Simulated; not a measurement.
# Energy of Cu along a strain of the cell

System: Cu (Immm, 1 atom in the cell).
Method: DFT r2SCAN, scalar-relativistic, plane waves, PAW, no spin polarisation.

The 5 runs differ only in the geometry, by a strain of the cell at fixed fractional positions. Against run 3, the strain is εxx = −0.01 η, εxz = η and εzz = −0.01 η. The structure derives from an entry of the Crystallography Open Database.

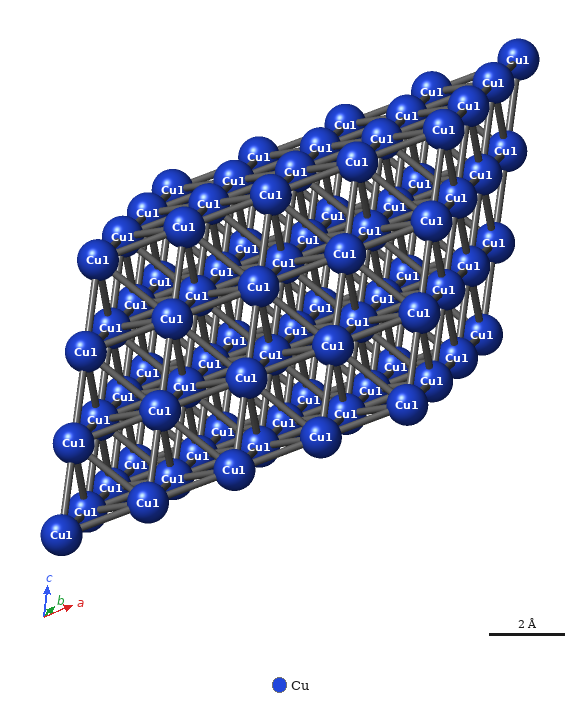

Figure 1. The structure of run 3 (ball-and-stick view of the reduced cell, repeated 4 × 3 × 3, seen slightly off an axis; atoms are numbered from 1 in the order of the input). An atom can appear more than once, as a periodic image.

## Input of run 3
```yaml
crystal:
  lattice:
    - [0.02259375, 1.8075, 1.8075]
    - [1.83009375, 0.0, 1.83009375]
    - [1.8075, 1.8075, 0.02259375]
  atoms:
    - { symbol: Cu, position: [0.0, 0.0, 0.0] }
basis:
  ecutwfc: 500
kpoints:
  mp_grid: { grid: [22, 22, 22] }
hamiltonian:
  xc: r2scan
scf:
  occupations: { method: gaussian, width: 0.15 }
output:
  forces: true
  stress: true
  eigenvalues: true
```

Command:
```bash
dft run input.yaml --threads 1 --pin off --max-ram 2560MiB --backend cpu --events-out ev --progress --plain --runs-dir out
```

Run 4 differs from it as follows:
```diff
-    - [0.02259375, 1.8075, 1.8075]
-    - [1.83009375, 0.0, 1.83009375]
-    - [1.8075, 1.8075, 0.02259375]
+    - [0.06778125, 1.8075, 1.8075]
+    - [1.87528125, 0.0, 1.87528125]
+    - [1.8075, 1.8075, 0.06778125]
```

## Results, with one run withheld

```tsv
run	strain parameter η (%)	free energy per atom, from the lowest run given (meV)	pressure (GPa)
1	−6.2510	28.08	−3.16
2	−3.7506	5.88	−4.39
3	0.0000	0.00	−4.70
4	2.5004	?	?
5	3.1255	21.21	−3.55
```

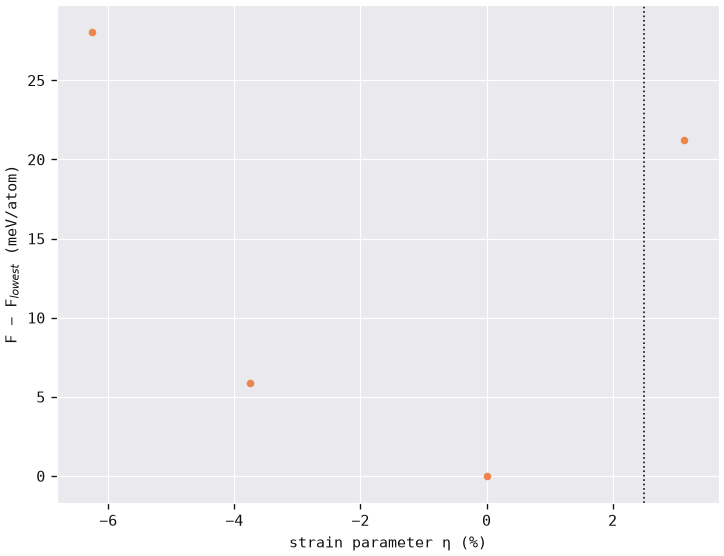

Figure 2. Free energy per atom of the runs given; the dotted line marks run 4.

Fit the runs given and predict run 4.

A quadratic polynomial in the coordinate, fitted to the 4 runs given, misses them by at most 0.15 meV per atom. With x = η + 1.7190, it reads F = −1.4774 − 1.1185 x + 1.1955 x² (meV per atom). At run 4 it gives 15.09 meV per atom, and the run itself gives 15.27. The fit has its minimum at η = −1.2512 %.

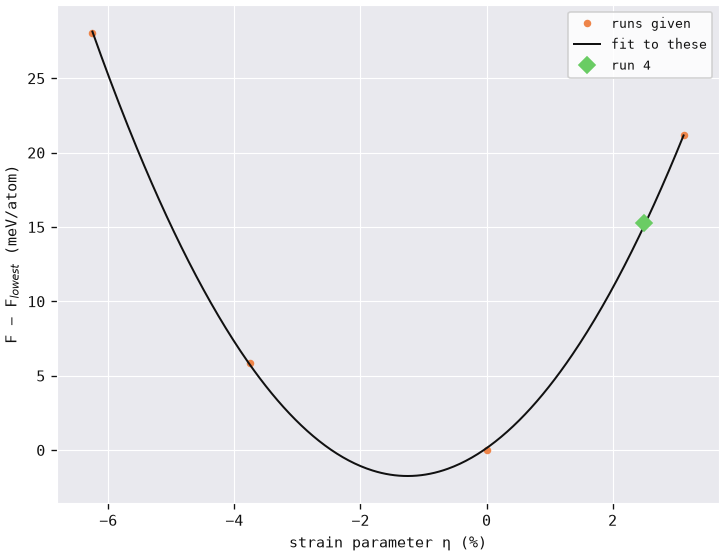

Figure 3. The fit and the withheld run.

## Output, shortened to warnings, some set-up lines, iterations and results (run 4)
```
Basis set: ecut = 500 eV, 307 PW (Γ), exchange–correlation on 80×80×80 points (64 copies of the dense FFT grid, shifted against one another)
Symmetry: 8 space group operations
k-points: 1530 of 10648
Initial density: superposition of atomic densities (neutral atoms: chi_scale 0, normalization atom), corrected by the library's trained network
[...]
SCF iter   1: F=—  HF=-6631.236440 eV  |F-HF|=—  |Δ(HF+E_count)|=         —  Δρ=4.04e-2  dr2=1.06e-1  dr2_τ=8.41e-4  ethr=1.77e-3  ⟨swp⟩=5.0  Hψ=105222  notcnv=0
SCF iter   2: F=—  HF=-6631.225225 eV  |F-HF|=—  |Δ(HF+E_count)|=   1.12e-2  Δρ=1.16e-2  dr2=5.63e-3  dr2_τ=1.23e-3  ethr=5.56e-4  ⟨swp⟩=2.1  Hψ=46949  notcnv=0  defer=593
SCF iter   3: F=—  HF=-6631.218298 eV  |F-HF|=—  |Δ(HF+E_count)|=   6.93e-3  Δρ=6.30e-3  dr2=3.14e-3  dr2_τ=2.47e-5  ethr=2.96e-5  ⟨swp⟩=2.0  Hψ=40536  notcnv=0  defer=593
SCF iter   4: F=—  HF=-6631.217367 eV  |F-HF|=—  |Δ(HF+E_count)|=   9.31e-4  Δρ=8.15e-4  dr2=2.22e-5  dr2_τ=1.81e-6  ethr=1.65e-5  ⟨swp⟩=1.7  Hψ=28366  notcnv=0  defer=593
SCF iter   5: F=—  HF=-6631.217418 eV  |F-HF|=—  |Δ(HF+E_count)|=   5.16e-5  Δρ=1.89e-4  dr2=1.07e-6  dr2_τ=4.05e-8  ethr=1.17e-7  ⟨swp⟩=2.0  Hψ=35940  notcnv=0  defer=593
SCF iter   6: F=-6631.217423 eV  HF=-6631.217423 eV  |F-HF|=2.05e-8  |Δ(HF+E_count)|=   4.44e-6  Δρ=3.72e-5  dr2=6.11e-8  dr2_τ=2.15e-9  ethr=5.26e-10  ⟨swp⟩=6.8  Hψ=104020  …
SCF 1 converged in 6 iterations: F = -6631.217423 eV  dr2 = 6.11e-8
SCF converged after 6 iterations
Free energy (F): -6631.217423 eV
Harris-Foulkes:  -6631.217423 eV  (|F-HF|=2.05e-8)
Internal energy: -6631.214069 eV  (E = F + TS)
E sigma→0 (E₀):  -6631.215746 eV
Entropy (-TS):   -0.003354 eV (-3.354 meV/atom)
Fermi energy:    16.606350 eV
--- Per-component energies (eV) ---
  E_band       = -385.802238
  E_kinetic    = 299.695994
  E_local      = -4062.278051  (includes V_loc(G=0)·N_el)
  E_nonlocal   = 395.703637
  E_hartree    = 1794.196877
  E_xc         = -83.660257
  E_vxc        = -124.458365  (∫ρ·V_xc dr)
  E_paw        = -1678.498977  (= ΣΔE_a)
  E_vpaw       = -491.834596  (= ΣTr[D̂ρ^β])
  E_aug_tail   = 0.000143  (compensation charges beyond the density's cutoff)
  E_vtau       = 8.958074  (kinetic-family band-sum trace: ∫τ·v_τ [+ j·A + Jᵃ·Aᵃ] dr)
  E_ewald      = -3296.072327
  E_core_change = -0.301108  (= ΣΔE_core)
  E_smearing   = -0.003354  (= −TS)
  E_closure    = 0.000000  (closes the sum)
  Σ components = -6631.217423   (vs F -6631.217423, Δ=0.00e0)
--- Forces (eV/Å), atoms counted from 1 ---
  atom   1  Cu     0.00000000     0.00000000     0.00000000
  max |Σ_I F_I| component: 4.93e-32 eV/Å
--- Stress (GPa, compression-positive) ---
       -3.449168      -0.000000      -6.119224
       -0.000000      -4.758187       0.000000
       -6.119224       0.000000      -3.449168
  P = ⅓ Tr σ = -3.8855 GPa (-38.855 kbar)
```

Run times: 5 timed runs behind this (r2SCAN single point) took 51 to 67 s of wall time each (median 59 s), on one thread of Intel Xeon at 2.5 GHz (Skylake/Cascade Lake). The hosts were shared with other jobs. The program was a development build.
